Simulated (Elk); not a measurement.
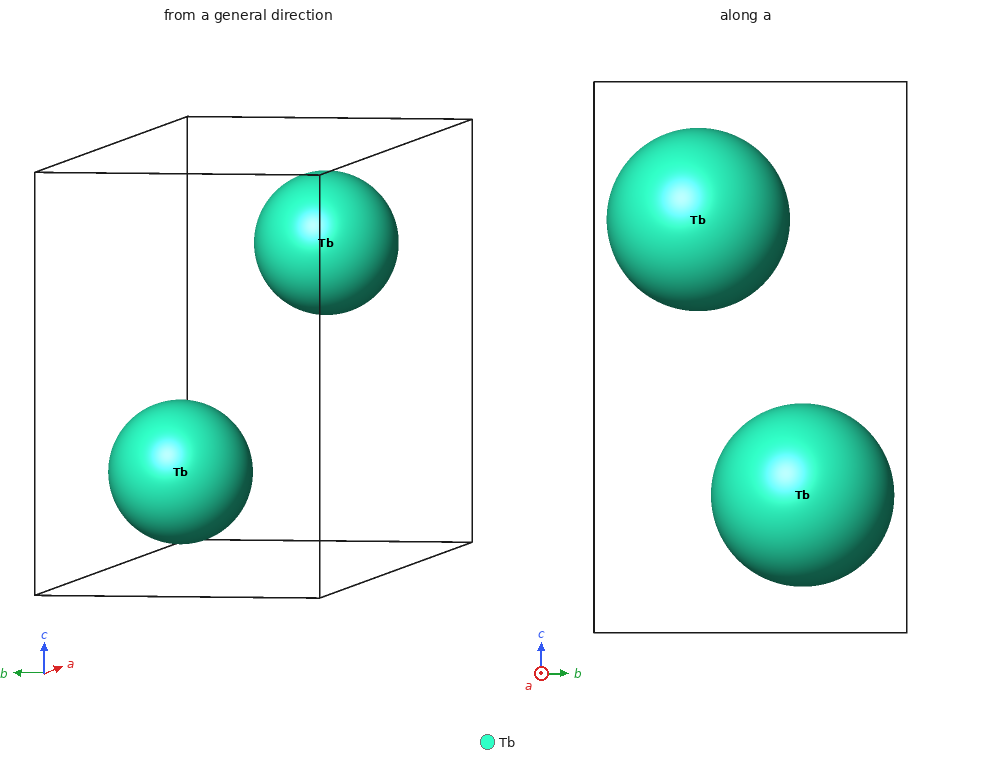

An orthographic spheres-only view of the structure, from a general direction and along the a axis. One conventional unit cell is framed, with atoms on its boundary repeated.

Give the number of atoms in the outlined cell.

2 (terbium), counting shared atoms by their share.

State the lattice type.

Primitive hexagonal.

Name the space group.

P6_3/mmc (No. 194), with Tb on 2c.

Identify the structure type.

Hexagonal close-packed (Mg type).

Provenance: a structure listed in the Materials Project. Earlier steps of the study may have refined or changed the cell and positions. It was run through Elk as a DFT input.

Timing: the Elk run behind this (2 atoms in its input) needed 8.7 min (wall time) on one thread (processor not recorded).
